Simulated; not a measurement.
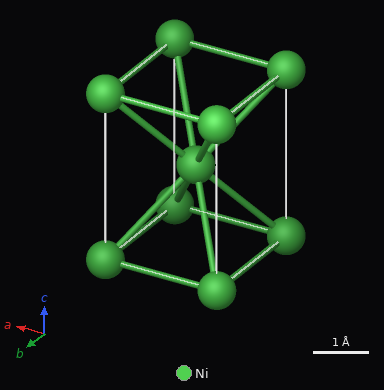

Crystal structure, ball-and-stick style, seen from a general direction. Lines trace the edges of the conventional unit cell.

Unit-cell dimensions: a = 2.388 Å, b = 2.510 Å, c = 3.463 Å, α = 90.00°, β = 90.00°, γ = 90.00°.

Question: How many atoms are there in one cell?

Answer: 2 (nickel), counting shared atoms by their share.

Question: Lattice type?

Answer: Body-centred orthorhombic.

Question: Which of the 230 space groups is it?

Answer: Immm (No. 71), with Ni on 2a.

Question: Describe the connectivity.

Answer: The bonds build a three-dimensional framework.

The initial geometry was a structure as deposited in the Crystallography Open Database. The cell was then strained or its atoms displaced on purpose. It was run through an electronic-structure code as a DFT input.

Time and hardware: the PBEsol single point behind this took 86 s (wall time) on one thread of Intel Xeon Platinum 8488C (Sapphire Rapids), with a peak memory of 1.2 GiB. The host was shared, so the time is rough. The program was a development build.
